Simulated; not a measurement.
One cell, run at 12 values of the plane-wave cutoff (density cutoff scaled with it).
- system: Al2Cu (P4/mmm, 3 atoms in the cell)
- method: DFT PBE, scalar-relativistic, plane waves, PAW; 10×10×14 k-mesh, Gaussian smearing of 0.1 eV
ΔE is the free energy less its value at the largest setting, 850 eV.
Dashed lines or grey bands mark the tolerance: 1 meV/atom and 0.1 GPa.
On logarithmic panels, open markers lie below the reference value and filled ones above.
The pressure holds the program's Pulay correction for the finite basis; without it, low cutoffs would be much further off.
Values: 150 eV, 200 eV, 250 eV, 300 eV, 350 eV, 380 eV, 420 eV, 460 eV, 520 eV, 600 eV, 700 eV and 850 eV.

Q: How do the results converge (to 1 meV/atom and 0.1 GPa)?

A: The free energy is within 1 meV/atom of the largest setting's value from 460 eV on. It is off by 30000 meV/atom at 150 eV, 120 meV/atom at 300 eV and 1.4 meV/atom at 420 eV (always above it). The pressure is within 0.1 GPa of the largest setting's value from 350 eV on. It is off by 16 GPa at 150 eV, 1.8 GPa at 250 eV and 0.79 GPa at 300 eV. The smaller bases give higher energies, which fall towards the limit as the basis grows.

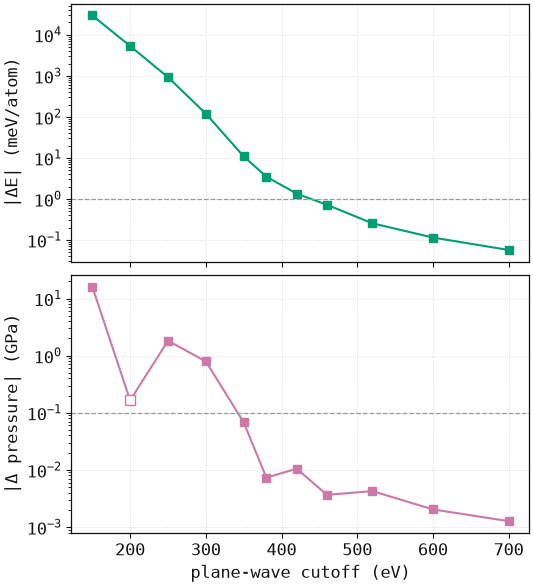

Cost: 12 timed runs behind this (PBE single point; inputs of 3 atoms) needed 8 to 54 s of wall time each (median 15 s), on one thread of AMD EPYC (Zen 3). Launch command: `dft run input.yaml --threads 1 --pin off --max-ram 2560MiB --backend cpu --events-out ev --progress --plain --runs-dir out`. The hosts were shared with other jobs. The program was a development build.
